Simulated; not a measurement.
# I (Cmce): a series of runs

The runs below take I through band structure, with HSE03, HSEsol, r2SCAN50, HF.

Everything below comes from runs of the program. Logs are shortened: lines on timing, memory, paths and dates and some standing lists are left out, and cuts for length are marked.

## Step 1: The structure

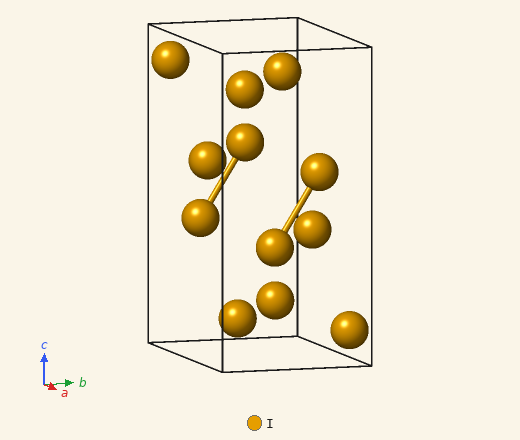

The structure, seen slightly off an axis (iodine amber).

## Step 2: Band structure, HSE03

File input.yaml:

```yaml
crystal:
  lattice:
    - [3.635035, -2.39502, 0.0]
    - [3.635035, 2.39502, 0.0]
    - [0.0, 0.0, 9.79344]
  atoms:
    - { symbol: I, position: [0.6493, 0.3507, 0.3844] }
    - { symbol: I, position: [0.1493, 0.8507, 0.1156] }
    - { symbol: I, position: [0.3507, 0.6493, 0.6156] }
    - { symbol: I, position: [0.8507, 0.1493, 0.8844] }
hamiltonian:
  xc: { exchange: pbe, correlation: pbe, exx: { coeff: 0.25, omega: 0.3 } }
  pseudopotentials: { kind: paw }
kpoints:
  mp_grid: { grid: [4, 4, 2] }
  band_path:
    path:
      - [[0.0, 0.0, 0.0], [0.3585278261, -0.3585278261, 0.0], [0.0, -0.5, 0.0], [0.0, -0.5, -0.5], [0.3585278261, -0.3585278261, -0.5], [0.0, 0.0, -0.5], [0.0, 0.0, 0.0], [-0.5, -0.5, 0.0], [-0.3585278261, -0.6414721739, 0.0], [-0.3585278261, -0.6414721739, -0.5], [-0.5, -0.5, -0.5], [-0.5, -0.5, 0.0]]
      - [[0.0, 0.0, -0.5], [-0.5, -0.5, -0.5]]
    npoints: 4
scf:
  occupations: { method: fermi_dirac, width: 0.05 }
  n_extra_bands: 10
output:
  forces: true
  stress: true
  eigenvalues: true
  fatbands: false
```

Potentials or basis: built-in PAW.

On the command line:

```sh
$ dft run input.yaml --threads 2 --pin off --max-ram 5632MiB --backend cpu --events-out ev --progress --plain --runs-dir out
```

Standard output:

```text
Warning: output.stress: scf.convergence.dr2_threshold = 1e-7 eV (the SCF's general default) is looser than the 4e-10 eV advised for a printed stress (1e-10 eV for each atom of the cell: 4). What an SCF threshold leaves in a stress goes as its square root, and in the free energy as the threshold itself, and one threshold admits the most on a small cell: of the crystals measured, under no hybrid functional and no lock of the moments, on runs that ended without the residual-converged pass, on stresses that held no estimate of that error, the worst erred by over 100 MPa in a component at 1e-7 eV an atom and by under 5 at 1e-10. Set scf.convergence.dr2_threshold to 4e-10 eV or tighter. The threshold is an SCF's pass mark: one that does not reach it within its budget of iterations ends unconverged, or closes short of it on a stop that the run arms, and scf.convergence.dr2_threshold's page says what that costs each kind of run
Warning: output.stress: scf.exx.energy_threshold = 1e-6 eV is looser than the 4e-8 eV advised for a stress under a hybrid functional (1e-8 eV for each atom of the cell: 4). Every SCF of the exchange loop can meet its threshold on dr2 while the loop round them stops early: no threshold on dr2 bounds what that leaves in the stress. Set scf.exx.energy_threshold to 4e-8 eV or tighter. The threshold is the loop's pass mark: a loop that does not reach it within its budget of cycles ends unconverged, and scf.exx.energy_threshold's page has the law
Warning: RAYON_NUM_THREADS=2 ignored (pool sized by the plan → 2); use --threads N
scf.n_extra_bands = 10 over 34 filled bands (N_el = 68.0): the run solves 44 bands
Engine: dft, x86_64-unknown-linux-gnu
Pseudopotentials: kind: paw
Pseudopotential: I, paw, valence charge 17, recommended cutoff 420 eV (normal), I.paw
Functional definition: unnamed
  parameter a_1 = 0.25
  parameter omega_1 = 0.3/angstrom
  exchange = pbe_x + (-a_1)*pbe_x_sr(omega_1) + a_1*exact_x_sr(omega_1)
  correlation = pbe_c
Crystal: 4 atoms, lattice volume = 170.523 Å³
Basis set: ecut = 420 eV, 3337 PW (Γ), exchange–correlation on 60×60×144 points (8 copies of the dense FFT grid, shifted against one another)
Bands: 44, of which v1, the nominal top of the filled ones, is band 34 counted from 1 (33 counted from 0)
Symmetry: 8 space group operations
Space group: Cmce (ITA 64), of the structure as read, at distance tolerance 5.5e-5 Å
k-points: 14 of 32
Non-local potential: I, projectors of the file, l = 0: 2, l = 1: 2, l = 2: 2, l = 3: 2
PAW form: soft (Blöchl's): semilocal exchange-correlation on the pseudo side does not see the compensation charge
PAW frozen core: I, regenerated for the run's functional, and the local potential with it (the file was generated under x = pbe(κ = 0.804, μ = 0.2195149727645171), c = pbe(β = 0.06672455060314922))
PAW one-centre angular grid: I, 590 points (default); XC on 96 Gauss nodes
Initial density: superposition of atomic densities (neutral atoms: chi_scale 0, normalization atom), corrected by the library's trained network
Initial wavefunctions: pseudopotential atomic-orbital guess
Functional: x = pbe(κ = 0.804, μ = 0.2195149727645171), c = pbe(β = 0.06672455060314922), warm-up for x = pbe(κ = 0.804, μ = 0.2195149727645171) + 0.25 (exact − pbe) at short range (hse, ω = 0.3 Å⁻¹), c = pbe(β = 0.06672455060314922)
SCF iter   1: F=—  HF=-30051.417909 eV  |F-HF|=—  |Δ(HF+E_count)|=         —  Δρ=1.15e-3  dr2=1.52e-3  ethr=1.77e-3  ⟨swp⟩=13.1  Hψ=2948  notcnv=0
preconditioner: auto → none  [insulator: Δε(μ)=1.296 eV  Ē_g=11.133 eV  σ=0.050 eV  W_gap=1.00  n_scr=36 (ndim 8)  ℏωp=15.0 eV  f_vac=0.064  D(μ)=0.00/eV (n_scr^D=0)]
SCF iter   2: F=—  HF=-30051.419784 eV  |F-HF|=—  |Δ(HF+E_count)|=   1.87e-3  Δρ=5.18e-4  dr2=2.34e-4  ethr=2.24e-6  ⟨swp⟩=4.6  Hψ=1880  notcnv=0  defer=6
iter 3 solved again at ethr=2.01e-8 eV; its pass at ethr=3.45e-7 eV (dr2=1.36e-5 eV) is discarded
SCF iter   3: F=-30051.420202 eV  HF=-30051.420183 eV  |F-HF|=1.86e-5  |Δ(HF+E_count)|=   3.99e-4  Δρ=1.18e-4  dr2=1.41e-5  ethr=2.01e-8  ⟨swp⟩=3.2  Hψ=2628  notcnv=0  defer=1
SCF 1 stopped early in 3 iterations: F = -30051.420202 eV  dr2 = 1.41e-5
Initial density: handed on by an earlier stage of this run
Initial wavefunctions: those handed on with the density
Functional: x = pbe(κ = 0.804, μ = 0.2195149727645171) + 0.25 (exact − pbe) at short range (hse, ω = 0.3 Å⁻¹), c = pbe(β = 0.06672455060314922)
Exchange kernel: α = 0.2500, screened, ω = 0.3000 Å⁻¹, Wigner–Seitz truncation, v(0) = 502.6144 eV·Å³, q-mesh 4×4×2, nearest image of the exchange supercell L = 17.41 Å, pair-density grid 24×24×48, without the augmentation charges, whose exchange is taken in its separable form by FFT convolution over the k-point mesh (sized by the pseudopotential files, 27×27×72 at the most), smooth part of the exact exchange by density-matrix convolution
Frozen-core exchange: fock
SCF iter   1: F=—  HF=-30069.828289 eV  |F-HF|=—  |Δ(HF+E_count)|=         —  Δρ=2.51e-3  dr2=9.55e-3  ethr=2.07e-7  ⟨swp⟩=9.5  Hψ=3063  notcnv=0
preconditioner: auto → none  [insulator: Δε(μ)=1.919 eV  Ē_g=12.222 eV  σ=0.050 eV  W_gap=1.00  n_scr=36 (ndim 8)  ℏωp=15.0 eV  f_vac=0.065  D(μ)=0.00/eV (n_scr^D=0)]
SCF iter   2: F=—  HF=-30069.825962 eV  |F-HF|=—  |Δ(HF+E_count)|=   2.33e-3  Δρ=1.06e-3  dr2=2.31e-3  ethr=2.07e-7  ⟨swp⟩=4.0  Hψ=2041  notcnv=0
SCF iter   3: F=—  HF=-30069.834900 eV  |F-HF|=—  |Δ(HF+E_count)|=   8.94e-3  Δρ=5.18e-4  dr2=4.21e-4  ethr=2.07e-7  ⟨swp⟩=4.0  Hψ=1955  notcnv=0
SCF iter   4: F=—  HF=-30069.834814 eV  |F-HF|=—  |Δ(HF+E_count)|=   8.62e-5  Δρ=1.12e-4  dr2=3.89e-5  ethr=2.07e-7  ⟨swp⟩=4.0  Hψ=1725  notcnv=0
SCF iter   5: F=—  HF=-30069.834921 eV  |F-HF|=—  |Δ(HF+E_count)|=   1.06e-4  Δρ=8.56e-5  dr2=7.54e-6  ethr=3.72e-8  ⟨swp⟩=4.1  Hψ=1822  notcnv=0
SCF iter   6: F=-30069.834920 eV  HF=-30069.834920 eV  |F-HF|=2.92e-7  |Δ(HF+E_count)|=   8.91e-7  Δρ=2.03e-5  dr2=1.32e-6  ethr=9.93e-9  ⟨swp⟩=2.4  Hψ=1145  notcnv=0
SCF 2 stopped early in 6 iterations: F = -30069.834920 eV  dr2 = 1.32e-6
  Residual-converged pass: ⟨swp⟩=4.2  Hψ=1768  notcnv=0  max |occ|·‖R‖ = 6.6e-6 eV (tolerance 6.7e-6 eV)  dr2=1.24e-6  dr2_onsite=8.54e-8  max |Δocc| = 1.8e-14
hybrid outer 1: dexx = +9.913e-3 eV, tail = 1.06e-4 eV
Exchange kernel: α = 0.2500, screened, ω = 0.3000 Å⁻¹, Wigner–Seitz truncation, v(0) = 502.6144 eV·Å³, q-mesh 4×4×2, nearest image of the exchange supercell L = 17.41 Å, pair-density grid 24×24×48, without the augmentation charges, whose exchange is taken in its separable form by FFT convolution over the k-point mesh (sized by the pseudopotential files, 27×27×72 at the most), smooth part of the exact exchange by density-matrix convolution
Frozen-core exchange: fock
SCF iter   1: F=—  HF=-30069.834867 eV  |F-HF|=—  |Δ(HF+E_count)|=         —  Δρ=3.21e-5  dr2=1.85e-6  ethr=7.78e-7  ⟨swp⟩=4.3  Hψ=1344  notcnv=0
preconditioner: auto → none  [insulator: Δε(μ)=1.947 eV  Ē_g=12.237 eV  σ=0.050 eV  W_gap=1.00  n_scr=36 (ndim 8)  ℏωp=15.0 eV  f_vac=0.076  D(μ)=0.00/eV (n_scr^D=0)]
SCF iter   2: F=—  HF=-30069.834868 eV  |F-HF|=—  |Δ(HF+E_count)|=   3.96e-7  Δρ=1.67e-5  dr2=4.05e-7  ethr=2.57e-9  ⟨swp⟩=4.0  Hψ=1618  notcnv=0
SCF iter   3: F=—  HF=-30069.834868 eV  |F-HF|=—  |Δ(HF+E_count)|=   5.59e-8  Δρ=5.20e-6  dr2=1.46e-7  ethr=4.53e-10  ⟨swp⟩=3.1  Hψ=1349  notcnv=0
SCF iter   4: F=—  HF=-30069.834868 eV  |F-HF|=—  |Δ(HF+E_count)|=   5.23e-7  Δρ=3.04e-6  dr2=1.43e-8  ethr=9.95e-11  ⟨swp⟩=4.4  Hψ=1868  notcnv=0  defer=3
SCF iter   5: F=—  HF=-30069.834868 eV  |F-HF|=—  |Δ(HF+E_count)|=   3.50e-9  Δρ=7.74e-7  dr2=1.80e-9  ethr=1.50e-11  ⟨swp⟩=3.2  Hψ=1314  notcnv=0  defer=2
SCF iter   6: F=-30069.834868 eV  HF=-30069.834868 eV  |F-HF|=3.20e-10  |Δ(HF+E_count)|=   1.12e-8  Δρ=5.45e-7  dr2=5.51e-10  ethr=1.24e-12 (applied; sched 1.00e-12)  ⟨swp⟩=4.0  Hψ=1780  notcnv=0
SCF 3 converged in 6 iterations: F = -30069.834868 eV  dr2 = 5.51e-10
  Residual-converged pass: ⟨swp⟩=2.6  Hψ=1107  notcnv=0  max |occ|·‖R‖ = 6.1e-7 eV (tolerance 6.3e-7 eV)  dr2=5.49e-10  dr2_onsite=3.16e-11  max |Δocc| = 6.9e-18
hybrid outer 2: dexx = +7.214e-7 eV, tail = 2.68e-8 eV, Δε = 3.04e-3 eV (about 1.12e-4 eV left of the loop's levels), ΔF = 7.28e-3 eV/Å (tail 1.23e-3)
Exchange kernel: α = 0.2500, screened, ω = 0.3000 Å⁻¹, Wigner–Seitz truncation, v(0) = 502.6144 eV·Å³, q-mesh 4×4×2, nearest image of the exchange supercell L = 17.41 Å, pair-density grid 24×24×48, without the augmentation charges, whose exchange is taken in its separable form by FFT convolution over the k-point mesh (sized by the pseudopotential files, 27×27×72 at the most), smooth part of the exact exchange by density-matrix convolution
Frozen-core exchange: fock
SCF iter   1: F=—  HF=-30069.834868 eV  |F-HF|=—  |Δ(HF+E_count)|=         —  Δρ=1.14e-6  dr2=1.86e-9  ethr=1.97e-10  ⟨swp⟩=7.6  Hψ=1573  notcnv=0
SCF iter   2: F=-30069.834868 eV  HF=-30069.834868 eV  |F-HF|=2.91e-11  |Δ(HF+E_count)|=  4.37e-10  Δρ=2.37e-7  dr2=8.93e-11  ethr=2.67e-12  ⟨swp⟩=4.0  Hψ=1327  notcnv=0
SCF 4 converged in 2 iterations: F = -30069.834868 eV  dr2 = 8.93e-11
  Residual-converged pass: ⟨swp⟩=3.0  Hψ=1289  notcnv=0  max |occ|·‖R‖ = 1.1e-6 eV (tolerance 1.1e-6 eV)  dr2=9.16e-11  dr2_onsite=1.20e-11  max |Δocc| = 2.0e-19
hybrid outer 3: dexx = +3.318e-10 eV, tail = 2.16e-10 eV, Δε = 4.30e-5 eV (about 7.87e-6 eV left of the loop's levels), ΔF = 3.65e-5 eV/Å (tail 9.68e-5)
NSCF: frozen V_eff on 50 k-points
hybrid SCF converged: 3 outer / 14 inner (+3 warm-up), last move |dexx| = 3.32e-10 eV, tail = 2.16e-10 eV
Stability not checked: this state was not tested for a lower state beside it, because the functional holds exact exchange (a hybrid, or Hartree-Fock), whose exchange loop this test does not read (fock_operator; see scf.lower_state_search)
Free energy (F): -30069.834868 eV
Frozen-core exchange: fock
Harris-Foulkes:  -30069.834868 eV  (|F-HF|=2.91e-11)
Internal energy: -30069.834868 eV  (E = F + TS)
E sigma→0 (E₀):  -30069.834868 eV
Fermi energy:    5.350559 eV
--- Per-component energies (eV) ---
  E_band       = -1732.279944
  E_kinetic    = 753.139141
  E_local      = -8212.201922  (includes V_loc(G=0)·N_el)
  E_nonlocal   = -369.051393
  E_hartree    = 4200.491949
  E_xc         = -419.741323
  E_vxc        = -417.428358  (∫ρ·V_xc dr)
  E_exx        = -188.359427  (= α·E_x^exact, valence–valence)
  E_paw        = -19179.729102  (= ΣΔE_a)
  E_vpaw       = -1511.002049  (= ΣTr[D̂ρ^β])
  E_aug_tail   = -0.000028  (compensation charges beyond the density's cutoff)
  E_ewald      = -6652.942316
  E_core_change = -1.440446  (= ΣΔE_core)
  E_smearing   = -0.000000  (= −TS)
  E_closure    = -0.000001  (closes the sum)
  Σ components = -30069.834868   (vs F -30069.834868, Δ=-3.64e-12)
--- Forces (eV/Å), atoms counted from 1 ---
  atom   1  I      0.00000000    -0.14709395    -0.33906180
  atom   2  I     -0.00000000    -0.14709395     0.33906180
  atom   3  I     -0.00000000     0.14709395     0.33906180
  atom   4  I      0.00000000     0.14709395    -0.33906180
  max |Σ_I F_I| component: 4.34e-19 eV/Å
--- Stress (GPa, compression-positive) ---
        1.073971       0.000000      -0.000000
        0.000000       0.820117       0.000000
       -0.000000       0.000000       1.282058
  P = ⅓ Tr σ = 1.0587 GPa (10.587 kbar)
--- Band table (eV; the first three rows and the last of 14) ---
  k-point 0: bands = ["-42.9864", "-42.9827", "-42.8620", "-42.8582", "-42.8416", "-42.8386", "-42.8055", "-42.8026", "-42.7969", "-42.7966", "-42.7610", "-42.7607", "-42.4703", "-42.4700", "-42.4698", "-42.4692", "-42.4672", "-42.4669", "-42.4659", "-42.4652", "-10.3069", "-9.7841", "-8.0326", "-6.9415", "-0.3753", "1.0957", "2.4014", "2.5303", "2.8900", "3.0276", "3.1660", "3.7641", "4.1727", "4.2502", "6.3893", "7.2860", "10.3268", "10.3869", "10.5233", "12.1128", "12.5106", "12.6281", "13.2587", "13.6537"]
  k-point 1: bands = ["-42.9846", "-42.9846", "-42.8600", "-42.8600", "-42.8402", "-42.8402", "-42.8040", "-42.8040", "-42.7968", "-42.7968", "-42.7608", "-42.7608", "-42.4702", "-42.4702", "-42.4695", "-42.4695", "-42.4670", "-42.4670", "-42.4656", "-42.4656", "-10.0902", "-10.0902", "-7.4629", "-7.4629", "0.2732", "0.2732", "2.7529", "2.7529", "2.9557", "2.9557", "3.2698", "3.2698", "4.2147", "4.2147", "6.6683", "6.6683", "10.8151", "10.8151", "11.3255", "11.3255", "12.1898", "12.1898", "13.9384", "13.9384"]
  k-point 2: bands = ["-42.9858", "-42.9831", "-42.8615", "-42.8588", "-42.8411", "-42.8390", "-42.8051", "-42.8031", "-42.7969", "-42.7966", "-42.7609", "-42.7607", "-42.4702", "-42.4700", "-42.4695", "-42.4691", "-42.4671", "-42.4668", "-42.4660", "-42.4655", "-10.1064", "-9.7151", "-7.8711", "-7.1137", "-0.3768", "0.5317", "1.6473", "1.7638", "2.5415", "2.6600", "3.6190", "3.7708", "3.9436", "4.0729", "6.5802", "7.1062", "11.0058", "11.0255", "11.3961", "12.0130", "12.4083", "13.0366", "13.9217", "14.3010"]
  k-point 13: bands = ["-42.9845", "-42.9845", "-42.8600", "-42.8600", "-42.8402", "-42.8402", "-42.8039", "-42.8039", "-42.7967", "-42.7967", "-42.7607", "-42.7607", "-42.4697", "-42.4697", "-42.4694", "-42.4694", "-42.4669", "-42.4669", "-42.4655", "-42.4655", "-9.7711", "-9.7711", "-7.2913", "-7.2913", "0.2758", "0.2758", "0.7548", "0.7548", "2.3423", "2.3423", "3.0481", "3.0481", "3.2517", "3.2517", "6.4239", "6.4239", "11.1673", "11.1673", "12.1802", "12.1802", "12.3600", "12.3600", "14.4995", "14.4995"]
```

Wall time 4.7 min (2 threads of AMD EPYC 9R45 (Zen 5), shared host); peak memory 2.3 GiB.

Results:

| Property | Result |
| --- | --- |
| Free energy | -30069.8349 eV |
| Pressure | 1.1 GPa |
| Largest force | 0.370 eV/Å |
| Band gap on the k mesh | 1.95 eV, indirect (least direct gap 2.14 eV) |
| Band gap along the path | 1.94 eV, indirect (least direct gap 2.14 eV) |

Forces in eV/Å, atoms in the order of the input:
```
I    0.000 -0.147 -0.339
I    0.000 -0.147  0.339
I    0.000  0.147  0.339
I    0.000  0.147 -0.339
```

Levels at the corners of the path, in eV from the valence-band top:
| point | band 31 | band 32 | band 33 | band 34 | band 35 | band 36 | band 37 | band 38 |
| --- | --- | --- | --- | --- | --- | --- | --- | --- |
| Γ | -1.19 | -0.59 | -0.18 | -0.10 | 2.04 | 2.93 | 5.97 | 6.03 |
| X | -1.69 | -1.03 | -0.64 | -0.34 | 2.31 | 2.56 | 6.97 | 7.13 |
| S | -1.28 | -1.28 | -0.49 | -0.49 | 2.90 | 2.90 | 6.14 | 6.14 |
| R | -0.84 | -0.84 | 0.00 | 0.00 | 2.34 | 2.34 | 6.51 | 6.51 |
| A | -0.93 | -0.93 | -0.60 | -0.60 | 2.41 | 2.41 | 7.59 | 7.59 |
| Z | -1.08 | -1.08 | -0.14 | -0.14 | 2.32 | 2.32 | 6.46 | 6.46 |
| Γ | -1.19 | -0.59 | -0.18 | -0.10 | 2.04 | 2.93 | 5.97 | 6.03 |
| Y | -2.00 | -1.42 | -0.77 | -0.39 | 1.95 | 2.52 | 5.84 | 6.58 |
| X1 | -1.69 | -1.03 | -0.64 | -0.34 | 2.31 | 2.56 | 6.97 | 7.13 |
| A1 | -0.93 | -0.93 | -0.60 | -0.60 | 2.41 | 2.41 | 7.59 | 7.59 |
| T | -1.30 | -1.30 | -1.10 | -1.10 | 2.07 | 2.07 | 6.82 | 6.82 |
| Y | -2.00 | -1.42 | -0.77 | -0.39 | 1.95 | 2.52 | 5.84 | 6.58 |
| Z | -1.08 | -1.08 | -0.14 | -0.14 | 2.32 | 2.32 | 6.46 | 6.46 |
| T | -1.30 | -1.30 | -1.10 | -1.10 | 2.07 | 2.07 | 6.82 | 6.82 |

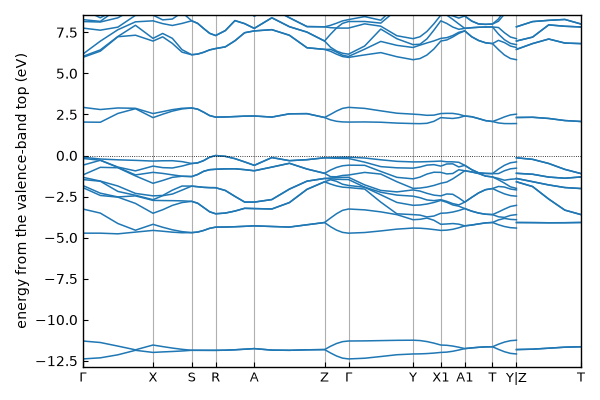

Bands along the path. Deeper bands lie below the picture.

Caveat: spin-orbit coupling is left out, which moves the levels of the heavy elements; the PAW data sets come from PBE, with cores solved anew for the run's functional, which leaves a small shift of forces and pressure; the thresholds are loose for stress.

[end of part 1 of 2]
